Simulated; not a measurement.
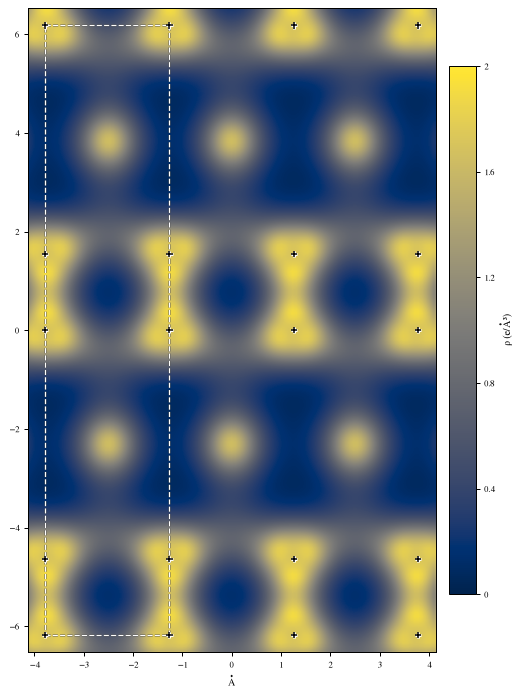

The valence electron density on a plane through atoms (crosses mark nuclei in the plane).

All numbers below come from DFT r2SCAN, scalar-relativistic, plane waves, PAW.

Candidates:
A. Pt, a = 2.65 Å, b = 2.65 Å, c = 4.84 Å, α = 90.00°, β = 90.00°, γ = 120.00°. Space group P6₃/mmc; a structure from a database of computed crystals, not necessarily the ambient phase; changed on purpose from its base cell (strain -0.030 along x and y, +0.015 along z, atoms carried along); computed pressure about 17 GPa in this cell.
B. C, a = 2.52 Å, b = 2.52 Å, c = 12.36 Å, α = 90.00°, β = 90.00°, γ = 60.00°. Space group Fd-3m; computed pressure about −2 GPa in this cell.
C. GaN, a = 4.50 Å, b = 4.50 Å, c = 4.50 Å, α = 90.00°, β = 90.00°, γ = 90.00°. Space group F-43m; a cell that goes back to a database of computed crystals (as listed there, or changed since), not necessarily the ambient phase.

Q: Which system is this?

A: Candidate B: C on the (100) plane of the calculation cell, which holds C. C–C (1.54 Å): the density is about 1.7 e/Å³ at the midpoint.

Run times: 3 timed runs behind this (r2SCAN single point; inputs of 2 to 12 atoms) took 2.7 to 8.6 s of wall time each, on 1 to 2 threads of various Intel Xeon processors. The hosts were shared, so the times are rough. The program was a development build.
